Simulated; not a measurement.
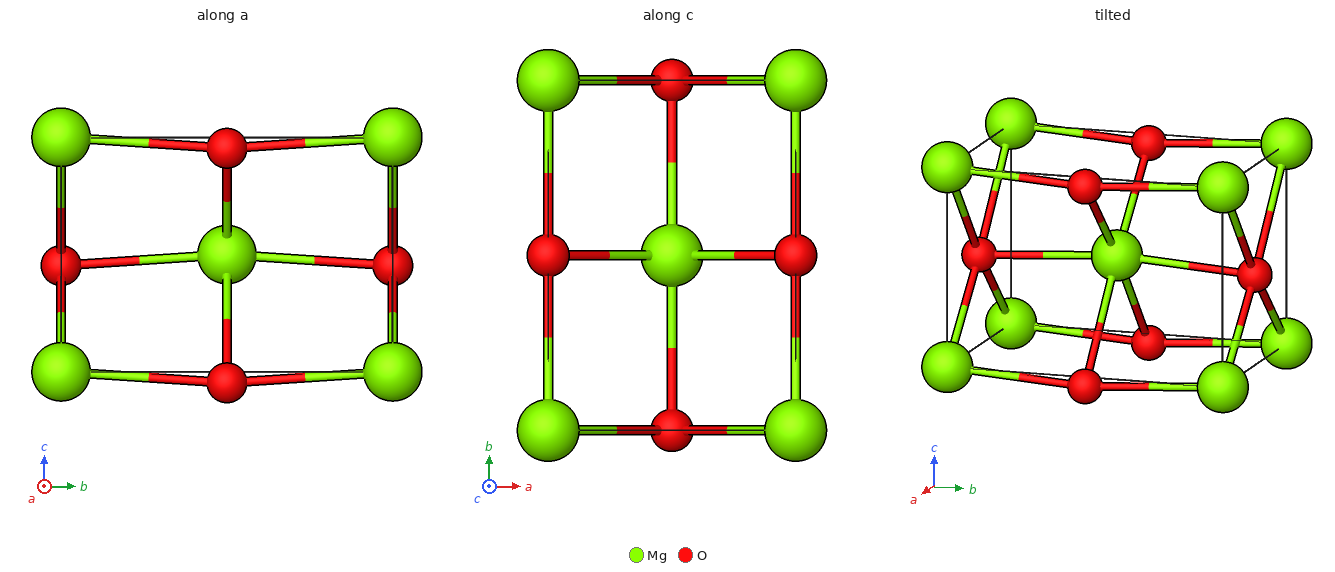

A ball-and-stick rendering, viewed along the a axis, along the c axis and slightly off an axis. The edges of the conventional unit cell are marked. Cell: a = 3.020 Å, b = 4.270 Å, c = 3.020 Å, α = 90.00°, β = 90.00°, γ = 90.00°.

The structure is one of MgO. Space group Imm2 (No. 44), lattice body-centred orthorhombic. Atoms per cell: 4 (2 Mg, 2 O). Mg is surrounded by six O in a distorted octahedral arrangement at about 2.0 to 2.2 Å. The O atoms are each bonded to six Mg in a distorted octahedral arrangement at about 2.0 to 2.2 Å. The bonds build a three-dimensional framework.

Origin of the cell: a measured structure from the Crystallography Open Database. The cell was then strained or its atoms displaced on purpose. An electronic-structure calculation with the program was run on it.

At this level of theory the cell isn't at rest (stretched, at -10 GPa), so its distances can differ from those at equilibrium, the more so the softer the solid.

The LDA single point behind this (2 atoms in its input) took 2.2 s of wall time on one thread (processor not recorded). The program was a development build.
